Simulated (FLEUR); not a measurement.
## Gd: 7 runs along one coordinate

System: Gd (P6₃/mmc, 2 atoms in the cell).
Method: Kohn-Sham DFT of a periodic cell, PBE, all-electron, spin-polarised (FLEUR MaX-R8.1 (later development tree)).

The 7 runs differ only in the geometry, by an even scaling of the cell at fixed fractional positions. The structure derives from an entry of the Crystallography Open Database.

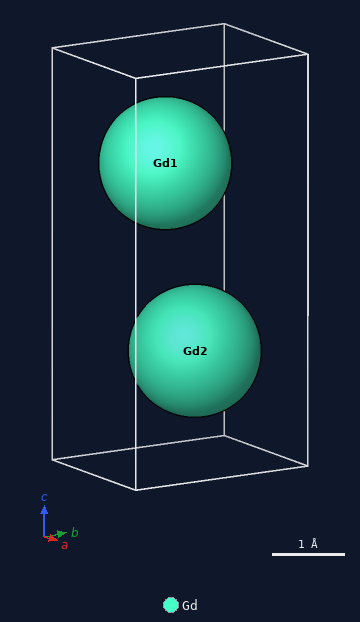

Figure 1. The structure of run 4 (spheres-only view of the cell of the calculation, seen slightly off an axis; atoms are numbered from 1 in the order of the input).

### Input of run 4
```
<?xml version="1.0" encoding="UTF-8" standalone="no"?>
<fleurInput fleurInputVersion="0.39">
   <comment>
      Gd                                                                                                  
   </comment>
   <calculationSetup>
      <cutoffs Kmax="4.1" Gmax="12.7" GmaxXC="12.7" numbands="0"/>
      <scfLoop itmax="60" minDistance="0.00001" maxIterBroyd="15" imix="Anderson" alpha="0.05" precondParam="0.0" spinf="2.0" sdNocoIR="T"/>
      <coreElectrons ctail="T" frcor="F" kcrel="0" coretail_lmax="0"/>
      <xcFunctional name="pbe" relativisticCorrections="F"/>
      <magnetism jspins="2"/>
      <soc l_soc="F" theta="0.0" phi="0.0" spav="F"/>
      <expertModes spex="0" secvar="F"/>
      <geometryOptimization l_f="T" forcealpha="1.0" forcemix="BFGS" epsdisp="0.0005" epsforce="0.0002"/>
      <ldaU l_linMix="F" mixParam="0.05" spinf="1.0"/>
   </calculationSetup>
   <cell>
      <bzIntegration valenceElectrons="36.0" mode="hist" fermiSmearingEnergy="0.00183747">
         <kPointListSelection listName="default-1"/>
         <!-- k-points included here -->
         <xi:include xmlns:xi="http://www.w3.org/2001/XInclude" href="kpts.xml"> </xi:include>
      </bzIntegration>
      <!-- symmetry operations included here -->
      <xi:include xmlns:xi="http://www.w3.org/2001/XInclude" href="sym.xml"> </xi:include>
      <bulkLattice scale="1.0">
         <bravaisMatrix>
            <row-1>    6.8710441890456000     0.0000000000000000     0.0000000000000000</row-1>
            <row-2>   -3.4355220945228000     5.9504988183141112     0.0000000000000000</row-2>
            <row-3>    0.0000000000000000     0.0000000000000000    10.9275302881119600</row-3>
         </bravaisMatrix>
      </bulkLattice>
   </cell>
   <atomSpecies>
      <species name="Gadolinium7.000" element="Gd" atomicNumber="64">
         <mtSphere radius="2.66" gridPoints="879" logIncrement="0.015"/>
         <atomicCutoffs lmax="11" lnonsphr="8"/>
         <electronConfig flipSpins="F">
            <coreConfig>(1s1/2) (2s1/2) (2p1/2) (2p3/2) (3s1/2) (3p1/2) (3p3/2) (4s1/2) (3d3/2) (3d5/2) (4p1/2) (4p3/2) (4d3/2) (4d5/2)</coreConfig>
            <valenceConfig>(5s1/2) (5p1/2) (5p3/2) (6s1/2) (4f5/2) (4f7/2) (5d3/2) (5d5/2)</valenceConfig>
            <stateOccupation state="(4f5/2)" spinUp="2.5" spinDown="0.5"/>
            <stateOccupation state="(4f7/2)" spinUp="4.0" spinDown="0.0"/>
            <stateOccupation state="(5d3/2)" spinUp="0.4" spinDown="0.0"/>
            <stateOccupation state="(5d5/2)" spinUp="0.6" spinDown="0.0"/>
         </electronConfig>
         <energyParameters s="6" p="5" d="5" f="4"/>
         <lo type="SCLO" l="0" n="5" eDeriv="0"/>
         <lo type="HELO" l="1" n="6" eDeriv="0"/>
         <lo type="HELO" l="1" n="6" eDeriv="1"/>
         <lo type="SCLO" l="2" n="5" eDeriv="2"/>
         <lo type="SCLO" l="3" n="4" eDeriv="2"/>
      </species>
   </atomSpecies>
   <atomGroups>
      <atomGroup species="Gadolinium7.000">
         <relPos label="                   1">-1.000/3.000 1.000/3.000 -1.000/4.000</relPos>
         <relPos label="                   2">1.000/3.000 -1.000/3.000 1.000/4.000</relPos>
         <force calculate="T" relaxXYZ="TTT"/>
      </atomGroup>
   </atomGroups>
   <output dos="F" band="F" slice="F">
      <checks vchk="F" cdinf="F"/>
      <bandDOS minEnergy="-.5*Htr" maxEnergy="0.5*Htr" sigma="0.015" storeEVData="T"/>
      <vacuumDOS vacdos="F" integ="F" star="F" nstars="0" locx1="0.0" locy1="0.0" locx2="0.0" locy2="0.0" nstm="0" tworkf="0.0"/>
      <unfoldingBand unfoldBand="F" supercellX="1" supercellY="1" supercellZ="1"/>
      <plotting iplot="0" polar="F">
         <plot TwoD="T" vec1="  1.0  0.0  0.0" vec2="  0.0  1.0  0.0" vec3="  0.0  0.0  1.0" zero="  0.0  0.0  0.0" file="plot"/>
      </plotting>
      <chargeDensitySlicing numkpt="0" minEigenval="0.0" maxEigenval="0.0" nnne="0" pallst="F"/>
      <specialOutput eonly="F"/>
      <moessbauerParams electricFieldGradient="T" isomerShift="T" coreHyperfine="T" valenceHyperfine="T"/>
      <magneticCircularDichroism mcd="F" energyLo="-10.0" energyUp="0.0"/>
   </output>
  <!-- We include the file relax.xml here to enable relaxations (see documentation) -->
  <xi:include xmlns:xi="http://www.w3.org/2001/XInclude" href="relax.xml"> <xi:fallback/> </xi:include>
</fleurInput>
```

Command:
```bash
inpgen -f crystal.txt -profile fastHighL; fleur_MPI
```

Run 2 has the same physical settings and fractional positions; its lattice vectors (Å) are:
```
   3.586859    0.000000    0.000000
  -1.793429    3.106311    0.000000
   0.000000    0.000000    5.704447
```

### Results, with one run withheld

```tsv
run	volume per atom (Å³)	free energy per atom, from the lowest run given (meV)
1	31.117	22.51
2	31.779	?
3	32.441	4.81
4	33.103	0.90
5	33.765	0.00
6	34.427	1.78
7	35.090	6.05
```

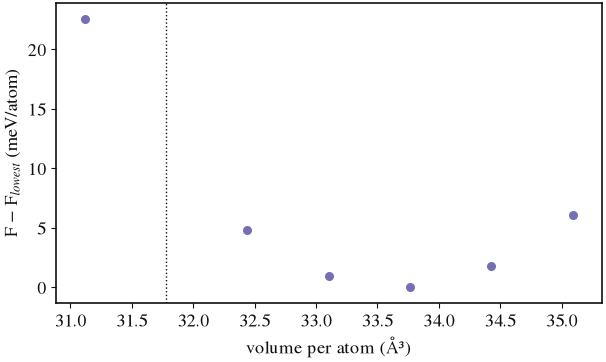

Figure 2. Free energy per atom of the runs given; the dotted line marks run 2.

Fit the runs given and predict run 2.

A cubic polynomial in V^(−2/3) (the Birch–Murnaghan form), fitted to the 6 runs given, misses them by at most 0.02 meV per atom. With x = V^(−2/3) − 0.09665 Å⁻², it reads F = 0.39006 + 1229.5 x + 8.6183e+05 x² − 2.8137e+06 x³ (meV per atom). At run 2 it gives 11.90 meV per atom, and the run itself gives 11.92. The fit has its minimum at 33.652 Å³ per atom, where V d²F/dV² gives 33.8 GPa. Cell shape and fractional positions are held, so this is the stiffness under even scaling; the relaxed bulk modulus wasn't computed.

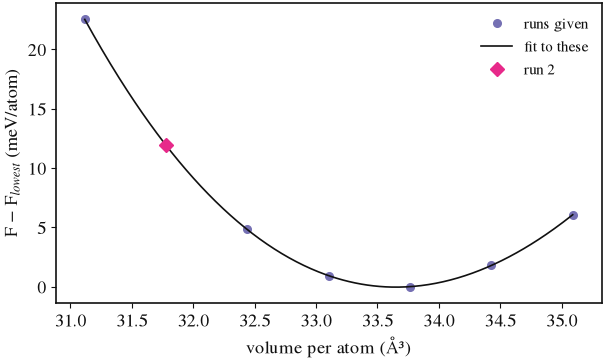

Figure 3. The fit and the withheld run.

### Output (run 2)
```
Welcome to FLEUR        (www.flapw.de)
      MaX-Release 8.1          (www.max-centre.eu)

 ========== k-point set info ==========
 Selected k-point list: default-1
 k-point list type: mesh
 8 x 8 x 5
 Number of k points: 30

 ------------Calculation Setup---------------------------
 Number of MPI-tasks      :            1
 Number of PE/node        :            1
 Number of OMP-threads    :            1
 Most efficient MPI parallelization for:
           1           2           3           5           6          10          15          30
 Additional eigenvalue parallelization possible
 Number of basis functions:          595
 Approximate size of matrices (H+S) per k-point:         0.005 GB
 --------------------------------------------------------

 Iteration:     1   Distance:      21.62387369 me/bohr^3

 Iteration:     2   Distance:      21.83546435 me/bohr^3

 Iteration:     3   Distance:      21.22659301 me/bohr^3

 Iteration:     4   Distance:       2.35842570 me/bohr^3

 Iteration:     5   Distance:       1.13489974 me/bohr^3

 Iteration:     6   Distance:       1.52094298 me/bohr^3

 Iteration:     7   Distance:       0.28959356 me/bohr^3

 Iteration:     8   Distance:       0.43008685 me/bohr^3

 Iteration:     9   Distance:       0.10181314 me/bohr^3

 Iteration:    10   Distance:       0.09898391 me/bohr^3

 Iteration:    11   Distance:       0.05152868 me/bohr^3

 Iteration:    12   Distance:       0.00956567 me/bohr^3

 Iteration:    13   Distance:       0.01804409 me/bohr^3

 Iteration:    14   Distance:       0.00246087 me/bohr^3

 Iteration:    15   Distance:       0.00271330 me/bohr^3

 Iteration:    16   Distance:       0.00248051 me/bohr^3

 Iteration:    17   Distance:       0.00167824 me/bohr^3

 Iteration:    18   Distance:       0.00046324 me/bohr^3

 Iteration:    19   Distance:       0.00017794 me/bohr^3

 Iteration:    20   Distance:       0.00018387 me/bohr^3

 Iteration:    21   Distance:       0.00001838 me/bohr^3

 Iteration:    22   Distance:       0.00001013 me/bohr^3

 Iteration:    23   Distance:       0.00000862 me/bohr^3

 ********************************************************************
 Run finished successfully
 Stop message:
   all done
 ********************************************************************
```

Wall times with 2 atoms in the input: PBE equation of state (6 runs), 2.2 to 2.8 min each; PBE single point, 3.7 min. They ran on one thread of Arm Neoverse V1. The times give a sense of scale, and aren't a controlled comparison. The hosts were shared, so the times are rough.
